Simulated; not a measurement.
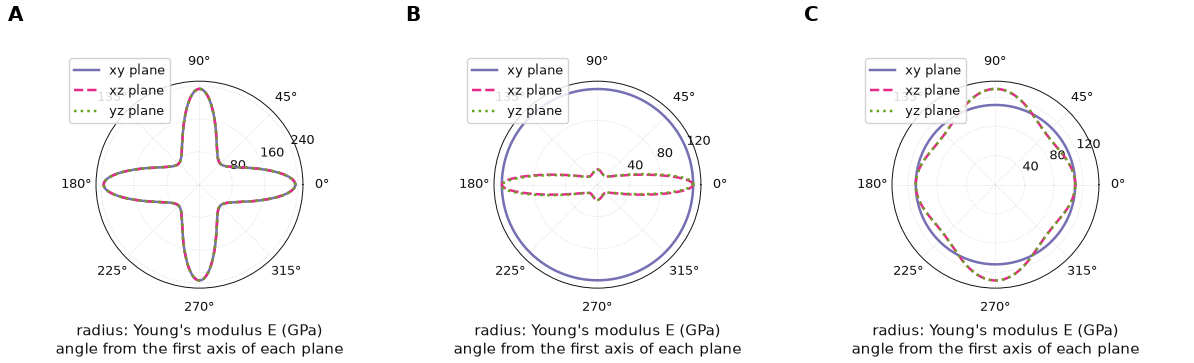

Each panel shows the Young's modulus as a function of direction in the xy, xz and yz planes for one of these solids: Cu₃N, Pm-3m (No. 221), 13.8 Å³/atom; ZnO, P6_3mc (No. 186), 11.9 Å³/atom; ZrS₂, P-3m1 (No. 164), 23.8 Å³/atom.

How it was computed, with an electronic-structure code: plane-wave DFT, no spin polarisation; elastic constants in Voigt order on the axes of the given cell. Level: PBE.

Which panel belongs to which solid?

A is Cu₃N (E along x, y, z: 234, 234, 234 GPa); B is ZrS₂ (E along x, y, z: 119, 119, 18.9 GPa); C is ZnO (E along x, y, z: 109, 109, 131 GPa).

For ZnO, limits of the calculation: cell stressed by over 3 GPa.

Cost: 3 timed runs behind this (PBE elastic-constant; inputs of 3 to 4 atoms) took 17 s to 2.3 min of wall time each, on 2 threads of Intel Xeon at 2.5 GHz (Skylake/Cascade Lake). The hosts were shared, and the program was a development build.
